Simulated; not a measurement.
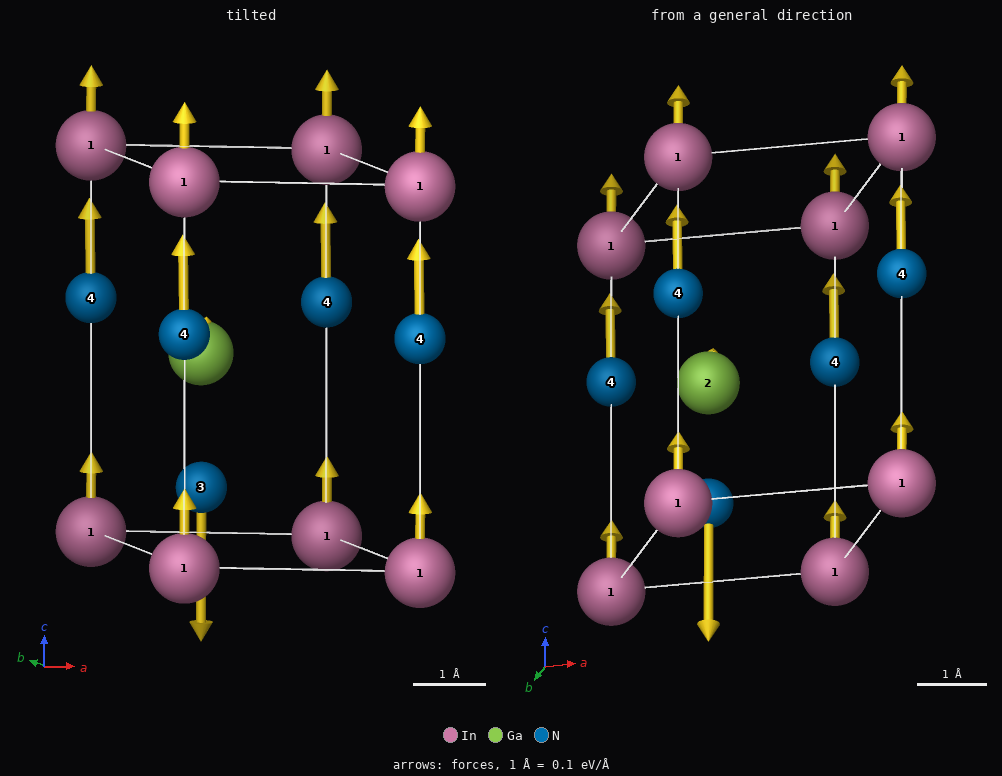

Crystal structure, spheres-only style, seen slightly off an axis and from a general direction. One cell (the run's own, in a reduced setting) is framed, with atoms on its boundary repeated. The arrows are the computed forces on the atoms.

System: InGaN$_{2}$. The numbers come from an electronic-structure code, DFT, HSE06, plane waves, PAW, using an energy cutoff of 420 eV, k-points about 0.36 Å⁻¹ apart, no spin polarisation.

**Would an optimiser stop at this geometry?**

No. The atoms still feel forces of up to about 0.19 eV/Å, above a usual threshold of 0.01 to 0.03 eV/Å.

**Which atom feels the largest force?**

N3, about 0.19 eV/Å.

The model was built from a structure listed in the Materials Project. The cell was then strained or its atoms displaced on purpose. It went into a calculation with the program.

The HSE06 single point behind this (4 atoms in its input) needed 75 s on 4 threads of Arm Neoverse V1, with a peak memory of 2.2 GiB. The host was shared with other jobs. The program was a development build.
